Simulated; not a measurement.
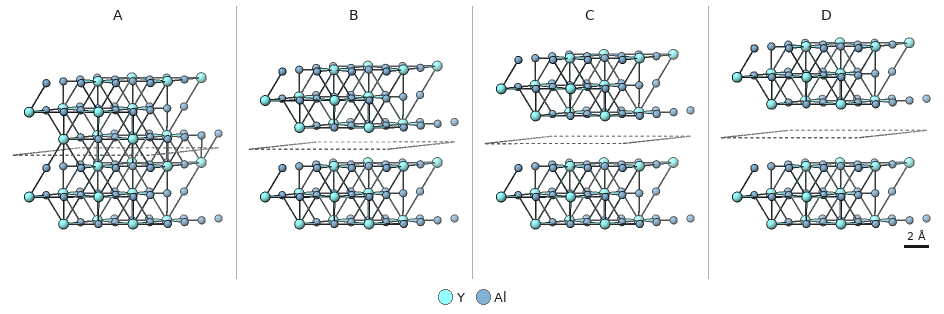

A crystal of YAl$_{3}$ (Pm-3m): the crystal is pulled apart rigidly along the normal of the (1 1 1) plane of the conventional cell, at a cut between a plane of Al/Y below and one of Al/Y above, 2.44 Å apart. One cut stands in each cell, which starts 9.7 Å high; nothing is relaxed, and the dashed outline marks the cut. Style: ball-and-stick. Shown: the layers on both sides of the cut, from the side, nearly along the cut plane.

Method: DFT PBEsol, scalar-relativistic, plane waves, PAW. Settings: plane-wave cutoff 420 eV; k-point mesh 9 × 9 × 5; occupations gaussian; smearing width 0.15 eV; no spin polarisation. Energies (free energies at the smearing named) are counted from the relaxed crystal.

Rank the frames from lowest to highest energy.

Lowest first: A (the opening 0.00 Å, 0.000 J/m²), B (the opening 1.00 Å, 1.374 J/m²), C (the opening 2.00 Å, 2.408 J/m²), D (the opening 3.00 Å, 2.730 J/m²). Over the whole scan: at the widest opening, 3.00 Å, the energy has risen by 2.730 J/m², and it is still rising, so the work of separation is somewhat larger. The steepest rise lies between 0.50 Å and 1.00 Å, with a mean traction of about 17 GPa.

Cost: 5 of the runs behind this (PBEsol single point; inputs of 16 atoms) needed 66 to 96 s of wall time each (median 70 s), on 2 threads of AMD EPYC 7R43 (Zen 3). Launch command: `dft run input.yaml --threads 2 --pin off --max-ram 5120MiB --backend cpu --events-out ev --progress --plain --runs-dir out`. The hosts were shared with other jobs. The program was a development build.
